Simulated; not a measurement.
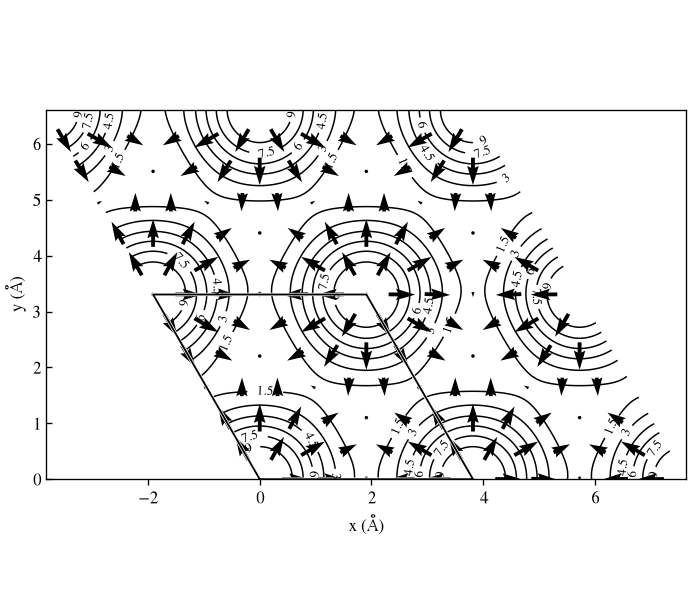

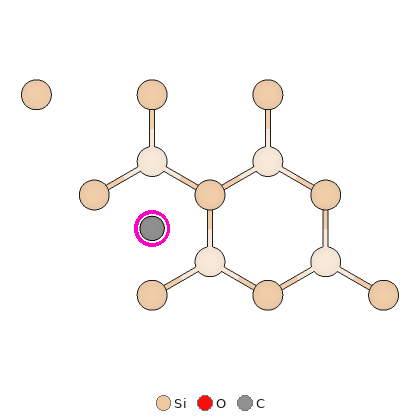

Energy landscape of CO on a Si(001) slab cut from the P6_3/mmc phase, its upper half relaxed before the scan (32 atoms of substrate and one adsorbate in a 2 × 2 cell). CO (O end down) is moved over the surface cell at a fixed height above a rigid substrate; the origin of the map has the adsorbate above Si29; the height is held at 3.70 Å. Places are given modulo a cell vector. The map is drawn in real space over the plane of the surface. Grid: 6 × 6 points; 10 points were computed and 26 follow by symmetry. Places are given in fractions of the 1 × 1 surface cell. Energies are in meV, from the lowest grid point. At a fixed height the lowest place need not be the adsorption site. Level of theory: DFT PBE+D3(BJ), scalar-relativistic, plane waves, PAW. Settings: cutoff 420 eV, k-mesh 6×6×1, gaussian smearing 0.05 eV, no spin polarisation.

Drawn: contour lines labelled in meV (none above 9), arrows along the force (downhill), their lengths compressed, the outline of one cell of the 2 × 2 shown. Between grid points the surface is interpolated. The second picture is the structure at the lowest point; rings mark the moved atoms.

What does the map say about the system?

The lowest grid point is at a threefold hollow, (2/6, 4/6) of the cell vectors. A higher local minimum lies near a threefold hollow over a second-layer Si atom, (4/6, 2/6) of the cell vectors (0.32 meV above the lowest at that grid point). The highest grid point, the top site over a surface Si atom, (0/6, 0/6) of the cell vectors, lies 11.2 meV above the lowest. On the interpolated surface the easiest way out of the lowest well to the well at a threefold hollow over a second-layer Si atom, (4/6, 2/6) of the cell vectors passes a barrier of about 1.2 meV.

The input of one point:

```yaml
crystal:
  lattice:
    - [7.6310340454, 0.0, 0.0]
    - [-3.8155170227, 6.6086693404, 0.0]
    - [0.0, 0.0, 29.3374811996]
  atoms:
    - { symbol: Si, position: [0.3333333333, 0.1666666667, 0.1363443567] }
    - { symbol: Si, position: [0.3333333333, 0.6666666667, 0.1363443567] }
    - { symbol: Si, position: [0.8333333333, 0.1666666667, 0.1363443567] }
    - { symbol: Si, position: [0.8333333333, 0.6666666667, 0.1363443567] }
    - { symbol: Si, position: [0.1666666667, 0.3333333333, 0.1634995676] }
    - { symbol: Si, position: [0.1666666667, 0.8333333333, 0.1634995676] }
    - { symbol: Si, position: [0.6666666667, 0.3333333333, 0.1634995676] }
    - { symbol: Si, position: [0.6666666667, 0.8333333333, 0.1634995676] }
    - { symbol: Si, position: [0.1666666667, 0.3333333333, 0.2439360027] }
    - { symbol: Si, position: [0.1666666667, 0.8333333333, 0.2439360027] }
    - { symbol: Si, position: [0.6666666667, 0.3333333333, 0.2439360027] }
    - { symbol: Si, position: [0.6666666667, 0.8333333333, 0.2439360027] }
    - { symbol: Si, position: [0.3333333333, 0.1666666667, 0.2710912136] }
    - { symbol: Si, position: [0.3333333333, 0.6666666667, 0.2710912136] }
    - { symbol: Si, position: [0.8333333333, 0.1666666667, 0.2710912136] }
    - { symbol: Si, position: [0.8333333333, 0.6666666667, 0.2710912136] }
    - { symbol: Si, position: [0.3333333333, 0.1666666667, 0.3513875958] }
    - { symbol: Si, position: [0.3333333333, 0.6666666667, 0.3513875958] }
    - { symbol: Si, position: [0.8333333333, 0.1666666667, 0.3513875958] }
    - { symbol: Si, position: [0.8333333333, 0.6666666667, 0.3513875958] }
    - { symbol: Si, position: [0.1666666667, 0.3333333333, 0.378141259] }
    - { symbol: Si, position: [0.1666666667, 0.8333333333, 0.378141259] }
    - { symbol: Si, position: [0.6666666667, 0.3333333333, 0.378141259] }
    - { symbol: Si, position: [0.6666666667, 0.8333333333, 0.378141259] }
    - { symbol: Si, position: [0.1666666667, 0.3333333333, 0.4602016109] }
    - { symbol: Si, position: [0.1666666667, 0.8333333333, 0.4602016109] }
    - { symbol: Si, position: [0.6666666667, 0.3333333333, 0.4602016109] }
    - { symbol: Si, position: [0.6666666667, 0.8333333333, 0.4602016109] }
    - { symbol: Si, position: [0.3333333333, 0.1666666667, 0.4835957492] }
    - { symbol: Si, position: [0.3333333333, 0.6666666667, 0.4835957492] }
    - { symbol: Si, position: [0.8333333333, 0.1666666667, 0.4835957492] }
    - { symbol: Si, position: [0.8333333333, 0.6666666667, 0.4835957492] }
    - { symbol: O, position: [0.5, 0.5, 0.6097142791] }
    - { symbol: C, position: [0.5, 0.5, 0.6489132816] }
basis:
  ecutwfc: 420
kpoints:
  mp_grid: { grid: [6, 6, 1] }
hamiltonian:
  xc: pbe
  pseudopotentials: { kind: paw, paw: { folder: soft_1 } }
  dispersion: d3bj
scf:
  occupations: { method: gaussian, width: 0.05 }
output:
  forces: true
  eigenvalues: true
efield:
  axis: 3
  dipole_correction: true
  ramp_width: 0.04
```

Each point was launched as `dft run input.yaml --threads 2 --pin off --max-ram 6144MiB --backend cpu --events-out ev --progress --plain --runs-dir out`. The whole map (10 points run) took 28 min on 2 threads of Arm Neoverse V2, with other jobs on the host.
